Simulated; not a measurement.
**Ga6N7 (cell with a defect): density, localisation and related maps**

Input file:

```
crystal:
  lattice:
    - [0.0, 0.0, 5.2431684095]
    - [4.8275562239, -2.7871908853, 0.0]
    - [-1.0e-10, 5.5743817708, 0.0]
  atoms:
    - { symbol: Ga, position: [0.4991348631, 0.3333333333, 0.3333333333] }
    - { symbol: Ga, position: [0.4991348631, 0.0, 0.6666666667] }
    - { symbol: Ga, position: [0.4991348631, 0.6666666667, 1.0] }
    - { symbol: Ga, position: [0.9991348631, 0.0, 0.3333333333] }
    - { symbol: Ga, position: [0.9991348631, 0.6666666667, 0.6666666667] }
    - { symbol: Ga, position: [0.9991348631, 0.3333333333, 1.0] }
    - { symbol: "N", position: [0.8758651369, 0.3333333333, 0.3333333333] }
    - { symbol: "N", position: [0.8758651369, 0.0, 0.6666666667] }
    - { symbol: "N", position: [0.8758651369, 0.6666666667, 1.0] }
    - { symbol: "N", position: [0.3758651369, 0.0, 0.3333333333] }
    - { symbol: "N", position: [0.3758651369, 0.6666666667, 0.6666666667] }
    - { symbol: "N", position: [0.3758651369, 0.3333333333, 1.0] }
    - { symbol: "N", position: [0.200640354, 0.002238102, -0.022425528], spin: 1.0 }
basis:
  ecutwfc: 420
  xc_grid: 2
kpoints:
  mp_grid: { grid: [3, 3, 3], shift: [0.0, 0.0, 0.0] }
hamiltonian:
  xc: pbe
scf:
  occupations: { method: gaussian, width: 0.02 }
output:
  forces: true
  stress: false
  eigenvalues: true
  populations: true
  write_density: true
  write_potential: true
  elf: true
  volumetric_format: npy
magnetization:
  spin_polarized: true
relax:
  adjacent_minimum: "off"
  f_tol: 0.02
  max_steps: 60
```

Launched as:

```sh
dft run input.yaml --threads 4 --pin off --max-ram 8192MiB --backend cpu --events-out ev --progress --plain --runs-dir out
```

The fields are those of the run's last geometry, not of the input's.

Spin-polarised.

Method: DFT PBE, scalar-relativistic, plane waves, PAW.

Core electrons are frozen (PAW), and the valence fields are smoothed inside the atomic spheres.

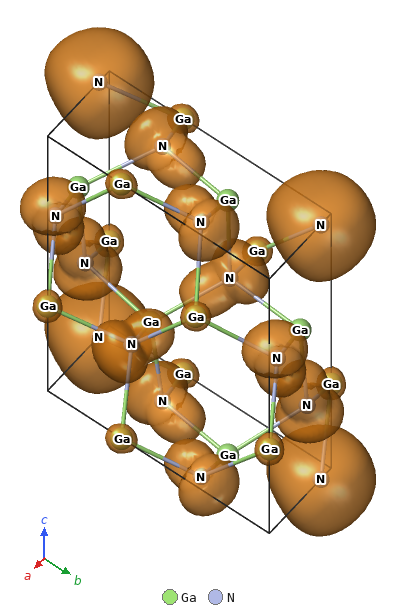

Figure 1. Isosurface of the spin density at +0.03 e/Å³ (orange), seen slightly off an axis. Sticks mark near contacts.

Q: Which atoms carry the moments, and with what signs?

A: The largest spin moments sit on N: +1.4 μB in one cell of 13 atoms, with smaller moments on other sites: N (up to +0.18 μB): with much of the spin spread outside that site. The cell of the calculation (13 atoms) carries 3.0 μB of net spin moment.

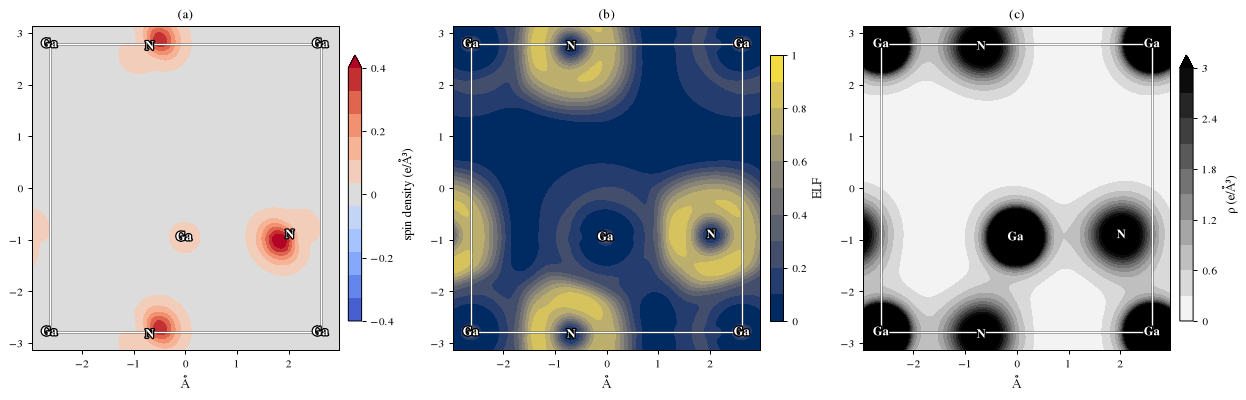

Figure 2. (a) spin density; (b) electron localisation function; (c) valence pseudo-density on the (011̄) plane of the calculation cell.

Q: Describe what can be read from this map.

A: The plane passes through Ga and N nuclei. Ga–N (1.93 Å): ρ is about 0.75 e/Å³ halfway; the ELF peaks at about 0.85 in the valence shell of N, 0.7 Å from its nucleus, and is about 0.45 at the midpoint. Ga–N (1.98 Å): ρ at the midpoint is about 0.71 e/Å³; the ELF peaks at about 0.85 in the valence shell of N, 0.7 Å from its nucleus, and is about 0.45 at the midpoint. Ga–N (2.04 Å): ρ at the midpoint is about 0.63 e/Å³; the ELF peaks at about 0.85 in the valence shell of N, 0.7 Å from its nucleus, and is about 0.40 at the midpoint. Between the atoms the lowest density in this plane is 0.03 e/Å³.

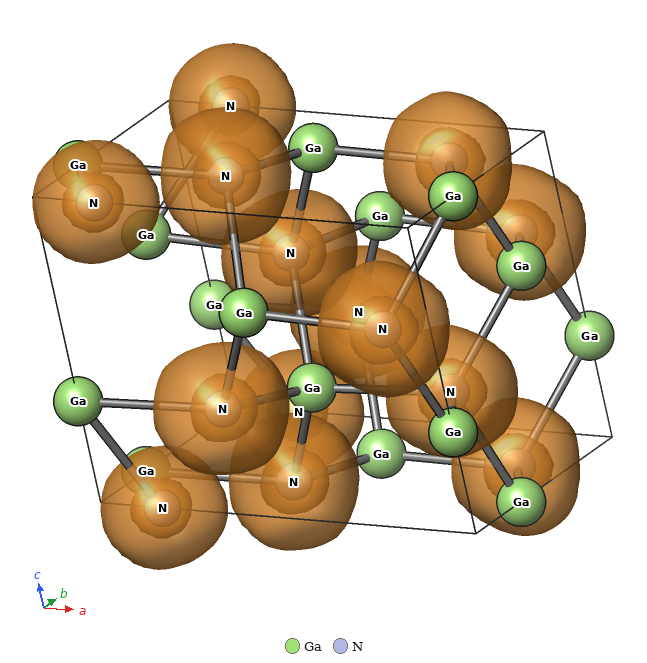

Figure 3. Isosurface of the ELF at 0.7 (orange), seen slightly off an axis. Core shells and regions of very low density are left out. Sticks mark near contacts.

Q: Where are the electrons localised?

A: The surface consists of seven regions wrapped around N (the valence shell of each), counted in one cell of 13 atoms. Any copies at cell faces, edges or corners count once. Profiles from the grid: Ga–N (1.91 Å): the ELF peaks at about 0.85 in the valence shell of N, 0.6 Å from its nucleus, and is about 0.50 at the midpoint.

Q: Does the calculation give a band gap?

A: It is gapped, with a Kohn–Sham gap of 0.50 eV on the k-point mesh, an upper bound to the gap of this method.

Time and hardware: a run of the PBE relaxation behind this (13 atoms in its input) needed 41 s of wall time on 4 threads of Intel Xeon Platinum 8488C (Sapphire Rapids), with a peak memory of 0.7 GiB. The host was shared, so the time is rough. The program was a development build.
